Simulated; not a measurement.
Geometry relaxation of Co (part 1 of 3)

Co (slab, 3 atoms in the cell), computed with DFT PBEsol, scalar-relativistic, plane waves, PAW, spin-polarised.

The structure derives from a Materials Project entry. The input holds or restrains some coordinates. It belongs to a series of runs on one base structure; here: clean slab, lower half held. Figures and captions count atoms from 1; the log counts them from 0 in places.

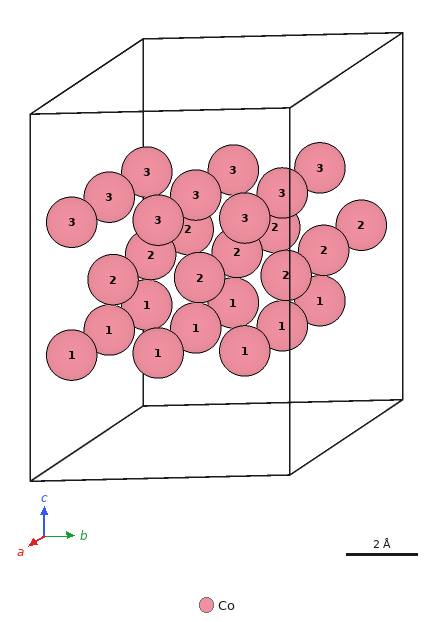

The structure as given in the input (spheres-only view of the 3 × 3 repeat of the cell, with the vacuum cut short, seen slightly off an axis; atoms are numbered from 1 in the order of the input). An atom can appear more than once, as a periodic image.

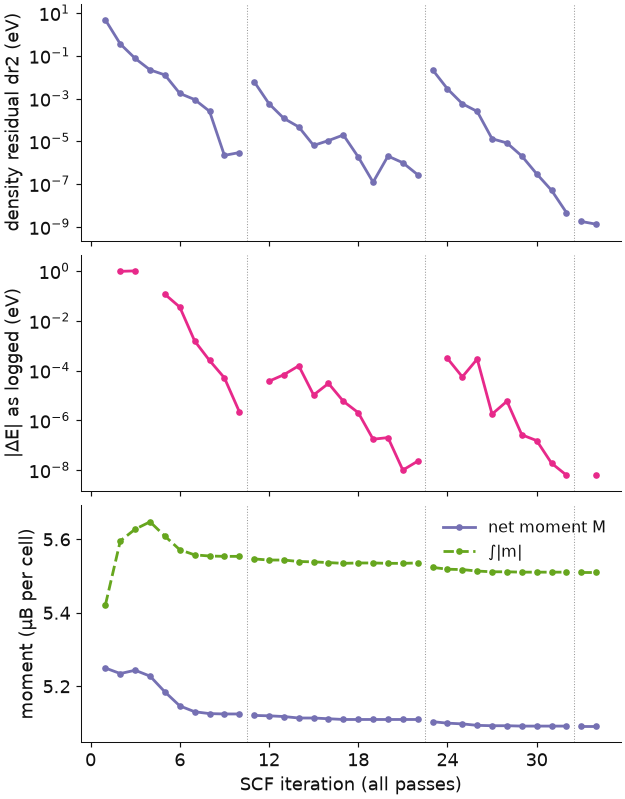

Convergence of the self-consistent field: density residual dr2, size of the energy change and magnetic moment against the SCF iteration. The dotted lines part the SCF passes of the relaxation: geometry steps, rejected trials and re-solves on a re-selected basis. The passes take 10, 12, 10 and 2 iterations. The net moment goes from 5.2 to 5.1 μB per cell.

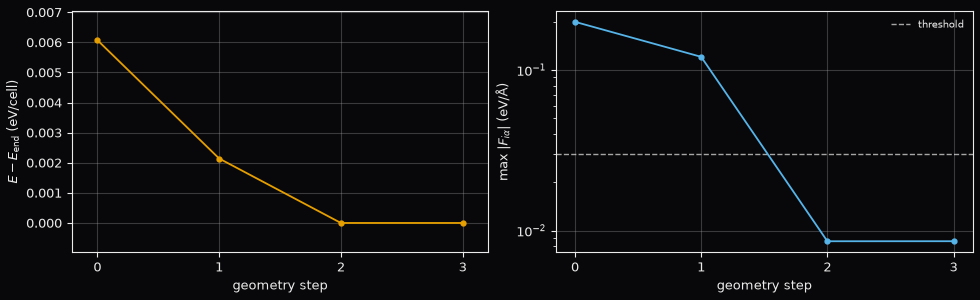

Progress of the restrained relaxation, step by step (the first geometry is step 0 here and step 1 in the log).

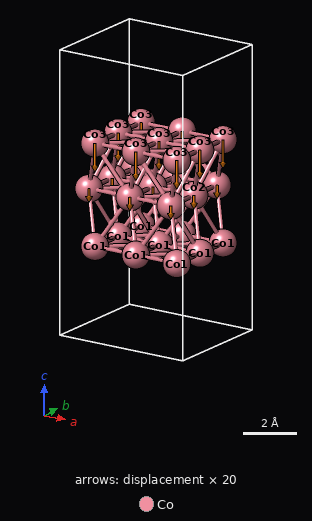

The starting structure with the displacements as orange arrows, magnified 20 times (ball-and-stick view of the 3 × 3 repeat of the cell, with the vacuum cut short, seen slightly off an axis). The atom that moves furthest is Co3 (0.057 Å). The cell stays as it was. Among the contacts that change: Co1–Co2 2.439 → 2.416 Å. The energy falls by 6.1 meV per cell of the calculation in 3 geometry steps. The largest force component goes from 0.2 to 0.0086 eV/Å. (Atoms are counted from 1 in the order of the input.)

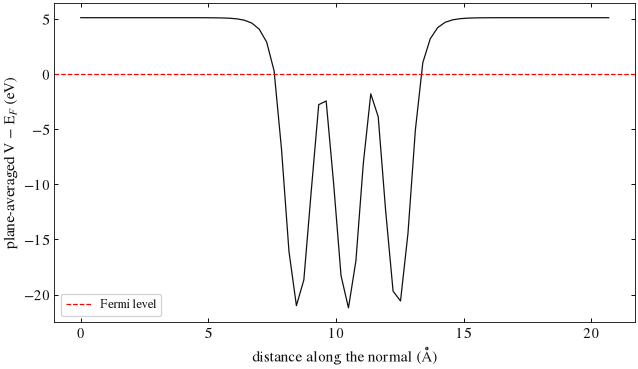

Plane average of the electrostatic potential energy of an electron across the cell, from the Fermi level. The vacuum level lies 5.12 eV above the Fermi level.

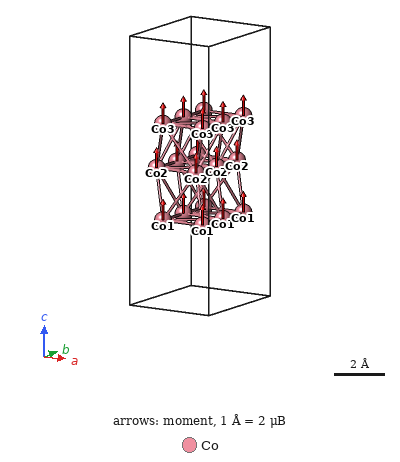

Magnetic moments of the sites as red arrows (ball-and-stick view of the 2 × 3 repeat of the cell, with the vacuum cut short, seen slightly off an axis; atoms are numbered from 1 in the order of the input); small moments hardly show. The run is collinear, so the axis drawn is arbitrary. Site moments: Co1, Co3 (1.77 μB); Co2 (1.72 μB). They are counted near the atoms and needn't add up to the moment of the cell.

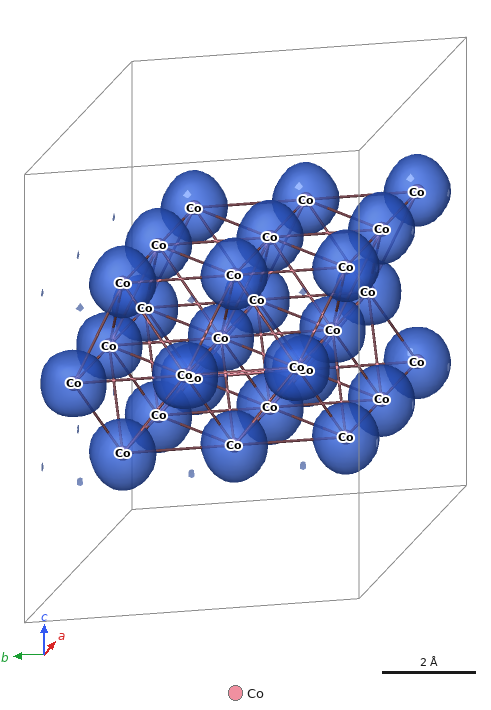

Isosurfaces of the spin density at +0.2 (blue) and −0.2 e/Å³ (red), seen at an oblique angle. Sticks mark near contacts. The cell of the calculation (3 atoms) carries 5.1 μB net. Only one sign reaches the isovalue. In a PAW calculation such maps are meaningful between the atoms, not at the nuclei.

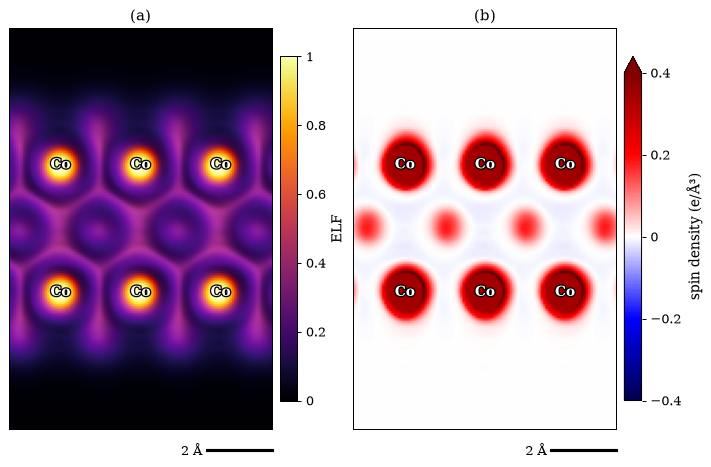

(a) electron localisation function; (b) spin density (up minus down) on the (100) plane of the calculation cell, a cut from vacuum to vacuum. Atoms in the plane: Co. Co–Co (2.46 Å): the ELF is about 0.25 at the midpoint (no localised pair between them). The strong features right at Co lie inside the PAW spheres (semicore, d or f shells) and say nothing about bonding. The cell of the calculation (3 atoms) carries 5.1 μB net.

The input and output of the run follow.

### Input
```yaml
crystal:
  lattice:
    - [2.4564189009, 0.0, 0.0]
    - [-1.2282094505, 2.1273211705, 0.0]
    - [0.0, 0.0, 20.9694710922]
  atoms:
    - { symbol: Co, position: [0.6666666667, 0.3333333333, 0.4053511871], spin: 1.8 }
    - { symbol: Co, position: [0.3333333333, 0.6666666667, 0.4999973963], spin: 1.8 }
    - { symbol: Co, position: [0.6666666667, 0.3333333333, 0.5946488129], spin: 1.8 }
basis:
  ecutwfc: 420
kpoints:
  mp_grid: { grid: [12, 12, 1] }
hamiltonian:
  xc: pbesol
scf:
  occupations: { method: gaussian, width: 0.1 }
output:
  forces: true
  eigenvalues: true
  populations: true
  write_density: true
  write_potential: true
  elf: true
  volumetric_format: npy
magnetization:
  spin_polarized: true
relax:
  adjacent_minimum: "off"
  f_tol: 0.03
  max_steps: 70
  constraints: [{ sites: [0] }]
efield:
  axis: 3
  dipole_correction: true
  ramp_width: 0.04
```

Run as:
```bash
dft run input.yaml --threads 1 --pin off --max-ram 2560MiB --backend cpu --events-out ev --progress --plain --runs-dir out
```

### Output
```
Engine: dft, x86_64-unknown-linux-gnu
Pseudopotentials: kind: paw
Pseudopotential: Co, paw, valence charge 17, recommended cutoff 420 eV (normal), Co.paw
Functional definition: PBEsol
  exchange = pbesol_x
  correlation = pbesol_c
Crystal: 3 atoms, lattice volume = 109.578 Å³
Basis set: ecut = 420 eV, 2057 PW (Γ), exchange–correlation on 36×36×288 points (8 copies of the dense FFT grid, shifted against one another)
Bands: 34, of which v1, the nominal top of the filled ones, is band 26 counted from 1 (25 counted from 0)
Symmetry: 6 space group operations
k-points: 19 of 144 (time reversal used)
Non-local potential: Co, projectors of the file, l = 0: 3, l = 1: 2, l = 2: 3, l = 3: 1
PAW form: soft (Blöchl's): semilocal exchange-correlation on the pseudo side does not see the compensation charge
PAW frozen core: Co, regenerated for the run's functional, and the local potential with it (the file was generated under x = pbe(κ = 0.804, μ = 0.2195149727645171), c = pbe(β = 0.06672455060314922))
PAW one-centre angular grid: Co, 590 points (default); XC on 64 Gauss nodes
Initial density: superposition of atomic densities (neutral atoms: chi_scale 0, normalization atom)
Starting moments: Σ|m| = 5.4 μB on 3 of 3 sites
Initial wavefunctions: pseudopotential atomic-orbital guess
Functional: x = pbesol(κ = 0.804, μ = 0.12345679012345678), c = pbesol(β = 0.046)
SCF iter   1: F=—  HF=-15276.288668 eV  |F-HF|=—  |Δ(HF+E_count)|=         —  Δρ=5.03e-2 (↑1.49e-2 ↓5.03e-2)  dr2=4.76e0  dr2_m=4.08e-1  M=5.250 μB ∫|m|=5.422 μB  β_m=1.00  ethr=3.10e-3  p=-0.000 e·Å  D=-3.41e-9 V/Å  ΔV_dip=0.00 eV  dr2_dipole=5.11e-8  V_vac-E_F(+/−)=7.55/7.55 eV  ⟨swp⟩=11.2  Hψ=7371  notcnv=0
Mixer restart at iter 1: flushing history
efield: sawtooth ramp at fractional position 0.9800 (placed from the atoms, in the widest stretch of the axis that holds none; the zero of the levels goes with the place), width 0.0400; the density the first Hamiltonian is built on has a dipole p = -0.000 e·Å; the dipole correction subtracts the counter field D = -3.41e-9 V/Å, which shifts the + side's vacuum level by +0.00 eV against the − side's; the planar-averaged density in the ramp window peaks in size at 1.2e-6 e/Å³
preconditioner: auto → LDOS  [metal: Δε(μ)=0.060 eV  Ē_g=7.306 eV  σ=0.100 eV  W_gap=0.32  n_scr=16 (ndim 8)  ℏωp=18.4 eV  f_vac=0.632  D(μ)=3.31/eV (n_scr^D=14)]
spin=Collinear: LDOS preconditioning applied to the charge; magnetization (m = ρ↑ − ρ↓) channel mixes plain (no charge-response kernel on spin).
SCF iter   2: F=—  HF=-15275.321990 eV  |F-HF|=—  |Δ(HF+E_count)|=   9.67e-1  Δρ=1.00e-2 (↑1.00e-2 ↓8.06e-3)  dr2=3.58e-1  dr2_m=4.44e-2  M=5.235 μB ∫|m|=5.596 μB  β_m=0.34  ethr=3.10e-3  p=0.000 e·Å  D=2.24e-5 V/Å  ΔV_dip=-0.00 eV  dr2_dipole=2.02e-7  V_vac-E_F(+/−)=6.54/6.54 eV  ⟨swp⟩=2.8  Hψ=2554  notcnv=0  defer=83
density mixer auto → msr1: a metal under ldos (density of states about μ 2.95 of a free-electron gas's, 16 screened modes)
SCF iter   3: F=—  HF=-15276.331704 eV  |F-HF|=—  |Δ(HF+E_count)|=    1.01e0  Δρ=4.72e-3 (↑4.72e-3 ↓4.34e-3)  dr2=7.54e-2  dr2_m=9.65e-3  M=5.244 μB ∫|m|=5.628 μB  β_m=0.47  ethr=7.02e-4  p=0.000 e·Å  D=1.77e-5 V/Å  ΔV_dip=-0.00 eV  dr2_dipole=4.43e-8  V_vac-E_F(+/−)=5.99/5.99 eV  ⟨swp⟩=2.9  Hψ=2238  notcnv=0  defer=84
SCF iter   4: F=—  HF=-15277.142391 eV  |F-HF|=—  |Δ(HF+E_count)|=         —  Δρ=3.08e-3 (↑2.86e-3 ↓3.08e-3)  dr2=2.19e-2  dr2_m=2.70e-3  M=5.228 μB ∫|m|=5.648 μB  β_m=0.47  ethr=1.48e-4  p=0.000 e·Å  D=8.68e-6 V/Å  ΔV_dip=-0.00 eV  dr2_dipole=1.39e-8  V_vac-E_F(+/−)=5.47/5.47 eV  ⟨swp⟩=3.2  Hψ=2766  notcnv=0  defer=85
SCF iter   5: F=—  HF=-15277.258071 eV  |F-HF|=—  |Δ(HF+E_count)|=   1.16e-1  Δρ=3.01e-3 (↑1.34e-3 ↓3.01e-3)  dr2=1.27e-2  dr2_m=1.96e-3  M=5.185 μB ∫|m|=5.609 μB  β_m=0.74  ethr=4.29e-5  p=-0.000 e·Å  D=-3.01e-6 V/Å  ΔV_dip=0.00 eV  dr2_dipole=2.59e-9  V_vac-E_F(+/−)=5.34/5.34 eV  ⟨swp⟩=2.2  Hψ=2219  notcnv=0  defer=85
SCF iter   6: F=—  HF=-15277.293496 eV  |F-HF|=—  |Δ(HF+E_count)|=   3.54e-2  Δρ=1.14e-3 (↑5.72e-4 ↓1.14e-3)  dr2=1.74e-3  dr2_m=3.78e-4  M=5.147 μB ∫|m|=5.572 μB  β_m=0.87  ethr=2.49e-5  p=-0.000 e·Å  D=-1.61e-7 V/Å  ΔV_dip=0.00 eV  dr2_dipole=1.60e-8  V_vac-E_F(+/−)=5.20/5.20 eV  ⟨swp⟩=2.1  Hψ=2181  notcnv=0  defer=87
SCF iter   7: F=—  HF=-15277.295033 eV  |F-HF|=—  |Δ(HF+E_count)|=   1.54e-3  Δρ=5.64e-4 (↑3.39e-4 ↓5.64e-4)  dr2=8.95e-4  dr2_m=5.43e-5  M=5.131 μB ∫|m|=5.558 μB  β_m=0.89  ethr=3.41e-6  p=-0.000 e·Å  D=-2.98e-5 V/Å  ΔV_dip=0.00 eV  dr2_dipole=1.82e-7  V_vac-E_F(+/−)=5.17/5.17 eV  ⟨swp⟩=2.1  Hψ=2233  notcnv=0  defer=87
SCF iter   8: F=—  HF=-15277.295288 eV  |F-HF|=—  |Δ(HF+E_count)|=   2.54e-4  Δρ=3.54e-4 (↑3.09e-4 ↓3.54e-4)  dr2=2.54e-4  dr2_m=3.61e-6  M=5.126 μB ∫|m|=5.555 μB  β_m=0.69  ethr=1.76e-6  p=0.000 e·Å  D=3.40e-5 V/Å  ΔV_dip=-0.00 eV  dr2_dipole=4.72e-7  V_vac-E_F(+/−)=5.14/5.14 eV  ⟨swp⟩=2.9  Hψ=2665  notcnv=0  defer=88
SCF iter   9: F=—  HF=-15277.295237 eV  |F-HF|=—  |Δ(HF+E_count)|=   5.09e-5  Δρ=5.29e-5 (↑5.29e-5 ↓3.91e-5)  dr2=2.19e-6  dr2_m=1.20e-6  M=5.125 μB ∫|m|=5.554 μB  β_m=0.74  ethr=4.98e-7  p=-0.000 e·Å  D=-1.18e-5 V/Å  ΔV_dip=0.00 eV  dr2_dipole=1.39e-8  V_vac-E_F(+/−)=5.14/5.14 eV  ⟨swp⟩=2.0  Hψ=1747  notcnv=0  defer=88
SCF iter  10: F=-15277.295237 eV  HF=-15277.295239 eV  |F-HF|=2.55e-6  |Δ(HF+E_count)|=   2.25e-6  Δρ=4.10e-5 (↑1.69e-5 ↓4.10e-5)  dr2=2.96e-6  dr2_m=2.74e-7  M=5.125 μB ∫|m|=5.554 μB  ethr=4.30e-9  p=0.000 e·Å  D=1.56e-5 V/Å  ΔV_dip=-0.00 eV  dr2_dipole=7.74e-9  V_vac-E_F(+/−)=5.13/5.13 eV  ⟨swp⟩=18.2  Hψ=13022  notcnv=0
SCF 1 converged in 10 iterations: F = -15277.295237 eV  dr2 = 2.96e-6
  greatest PAW one-centre occupation: 1.002 electrons in one spin orbital (limit 2), on the Co atom at site 2 (counted from 0), in its partial waves of l = 1
relax step   1: F+E_penalty+E_count = -15277.29523657 eV  Δ(F+E_penalty+E_count) = +0.000e0 eV  max|allowed force component| = 2.000e-1 eV/Å  Δτ_max = 0.0000 Å  (10 SCF iters, dr2 threshold 2.25e-5 eV, accepted)
Initial density: handed on by an earlier stage of this run
Starting moments: Σ|m| = 5.4 μB on 3 of 3 sites; this step starts from the density that it was given
Initial wavefunctions: those handed on with the density
iter 1 solved again at ethr=1.52e-5 eV; its pass at ethr=3.10e-3 eV (dr2=7.77e-3 eV) is discarded
```

A run of the PBEsol relaxation behind this (3 atoms in its input) took 3.4 min (wall time) on one thread of Intel Xeon at 2.5 GHz (Skylake/Cascade Lake), with a peak memory of 0.44 GiB. The host was shared, and the program was a development build.
